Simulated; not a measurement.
ZnNi: several calculations on one system

### Relaxation

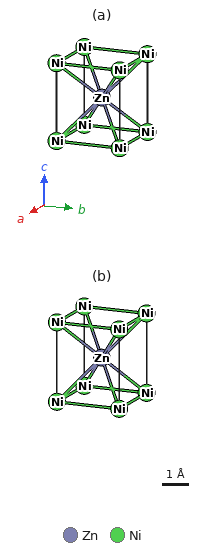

The structure of crystalline ZnNi (set up in P4/mmm) before (top) and after (bottom) a relaxation, at one scale.

A ball-and-stick model of the cell of the calculation, seen slightly off an axis.

Level of theory: DFT PBE, scalar-relativistic, plane waves, PAW. Set-up: plane-wave cutoff 420 eV; k-point mesh 16 × 16 × 14; occupations gaussian; smearing width 0.1 eV; no spin polarisation; cell and atoms relaxed; force threshold 0.005 eV/Å; at most 80 steps.

What changed between the two?

The energy falls by 1.8 meV per atom in 4 accepted moves (5 points after the start). All forces vanish by symmetry, so only the cell relaxes. Pressure: −1.40 GPa at the start and 0.00 GPa at the end. At 1 point the geometry stayed and the basis and grid were re-selected for the new cell (energy shift of 0.1 meV per atom at most each time). The atoms keep their places relative to the cell (all moves are under 0.005 Å). The volume changes by −1.0 %, with a = b 2.754 → 2.713 Å (−1.5 %), c 3.214 → 3.280 Å (+2.0 %). Some distances before and after: Ni–Ni 2.754 → 2.713 Å, Zn–Zn 2.754 → 2.713 Å. The space group stays P4/mmm (No. 123).

### Relaxation

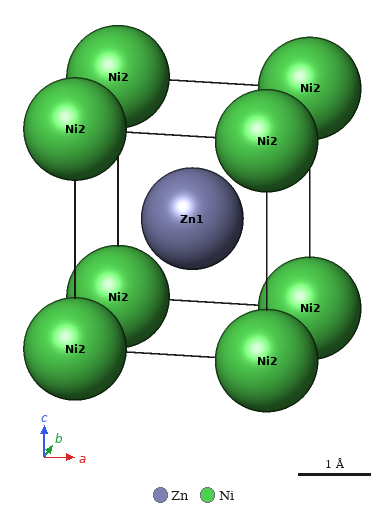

A crystal of ZnNi (set up in P4/mmm), before the relaxation. A spheres-only model of the cell of the calculation, seen slightly off an axis.

Case: uniaxial strain along c of -3.0 %; a, b and atoms relaxed.

The calculation used DFT PBE, scalar-relativistic, plane waves, PAW.

Input
```yaml
crystal:
  lattice:
    - [2.733794365, 0.0, 0.0]
    - [0.0, 2.733794365, 0.0]
    - [0.0, 0.0, 3.1811875632]
  atoms:
    - { symbol: Zn, position: [0.5, 0.5, 0.5] }
    - { symbol: Ni, position: [0.0, 0.0, 0.0] }
basis:
  ecutwfc: 420
kpoints:
  mp_grid: { grid: [16, 16, 12] }
hamiltonian:
  xc: pbe
scf:
  occupations: { method: gaussian, width: 0.1 }
output:
  forces: true
  stress: true
  eigenvalues: true
relax:
  adjacent_minimum: "off"
  f_tol: 0.008
  max_steps: 40
  cell: { stress_tol: 0.05, fix: [c, angles] }
```

Predict the outcome.

No atom moves by more than 0.005 Å relative to the cell. Cell: a = b 2.734 → 2.749 Å (+0.6 %), c unchanged at 3.181 Å. Volume +1.1 %. Near-neighbour distances that change, for instance: Ni2–Ni2 2.734 → 2.749 Å, Zn1–Zn1 2.734 → 2.749 Å, Zn1–Ni2 2.503 → 2.512 Å. The space group stays P4/mmm (No. 123). The energy falls by 0.8 meV per atom in 2 accepted moves (3 points after the start). All forces vanish by symmetry, so only the cell relaxes. The pressure goes from 2.36 to 0.60 GPa. At 1 point the geometry stayed and the basis and grid were re-selected for the new cell (energy shift of 0.1 meV per atom at most each time). The run took about 40 core-seconds on a shared host.

### A change

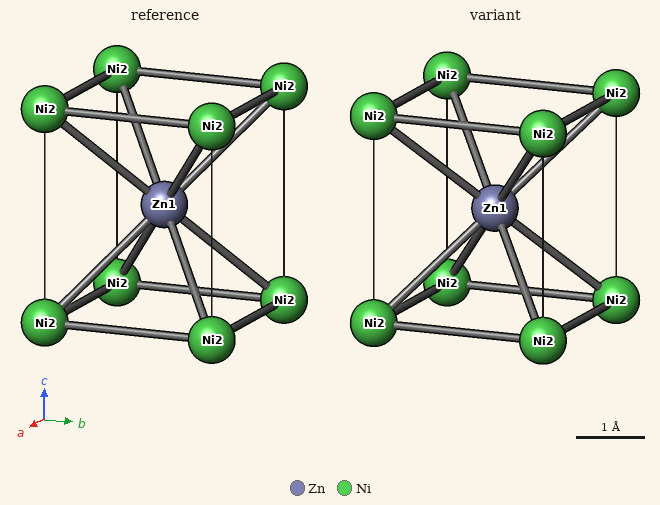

Left: solid ZnNi (set up in P4/mmm). Right: the same structure after one change, at the same scale. A ball-and-stick model of the cell of the calculation, seen slightly off an axis.

These are results of an electronic-structure code, DFT PBE, scalar-relativistic, plane waves, PAW, not measurements. Set-up: plane-wave cutoff 420 eV; k-point mesh 16 × 16 × 12; occupations gaussian; smearing width 0.1 eV; no spin polarisation.

> What was changed?

Uniaxial strain along c, −3.0 %, is applied. The a and b axes and the atoms are relaxed.

> How do the computed properties respond?

Energy change: +2.1 meV per atom. The pressure goes from 0.0 to 0.6 GPa. The principal stresses (compression positive) are 1.7 GPa along c and none across it. The drawn cell changes as follows: a = b 2.713 → 2.749 Å (+1.3 %), c 3.280 → 3.181 Å (−3.0 %); the volume changes by −0.4 %. No atom moves by more than 0.005 Å relative to the cell. Among the bonded contacts that change: Zn–Zn 2.713 → 2.749 Å, Ni–Ni 2.713 → 2.749 Å, Ni–Zn 2.524 → 2.512 Å. The space group stays P4/mmm (No. 123).

### Series

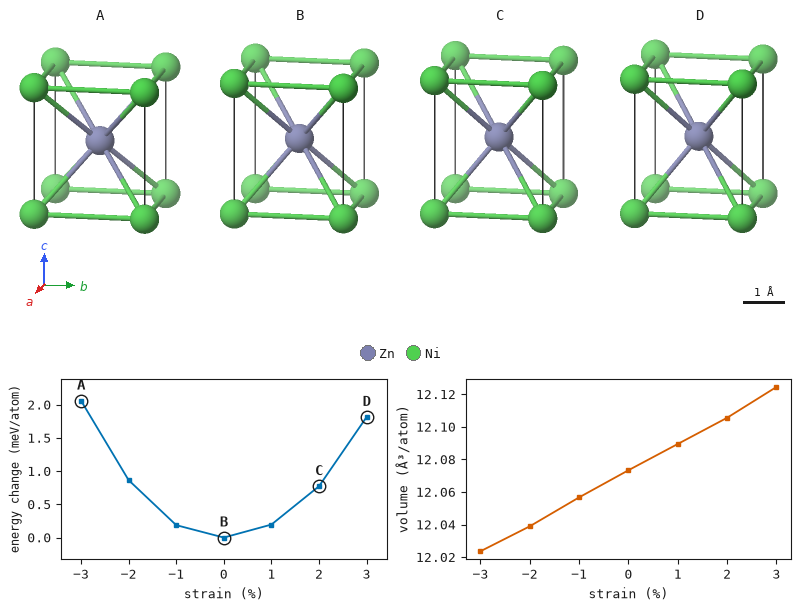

Members of a series of calculations on solid ZnNi (set up in P4/mmm), marked on the first curve. A ball-and-stick model of the cell of the calculation, seen slightly off an axis.

Level of theory: DFT PBE, scalar-relativistic, plane waves, PAW. Set-up: plane-wave cutoff 420 eV; k-point mesh 16 × 16 × 12; occupations gaussian; smearing width 0.1 eV; no spin polarisation.

Question: Describe the series.

Answer: Uniaxial strain along c; a, b and atoms relaxed. A (strain −3.0 %): energy change 2.1 meV/atom, volume 12.02 Å³ per atom. B (strain 0.0 %): energy change 0.0 meV/atom, volume 12.07 Å³ per atom. C (strain 2.0 %): energy change 0.8 meV/atom, volume 12.11 Å³ per atom. D (strain 3.0 %): energy change 1.8 meV/atom, volume 12.12 Å³ per atom. The rest compares A with D. The volume changes by +0.8 %, with a = b 2.749 → 2.679 Å (−2.6 %), c 3.181 → 3.378 Å (+6.2 %). Among the bonded contacts that change: Zn–Zn 2.749 → 2.679 Å, Ni–Ni 2.749 → 2.679 Å, Ni–Zn 2.512 → 2.538 Å.
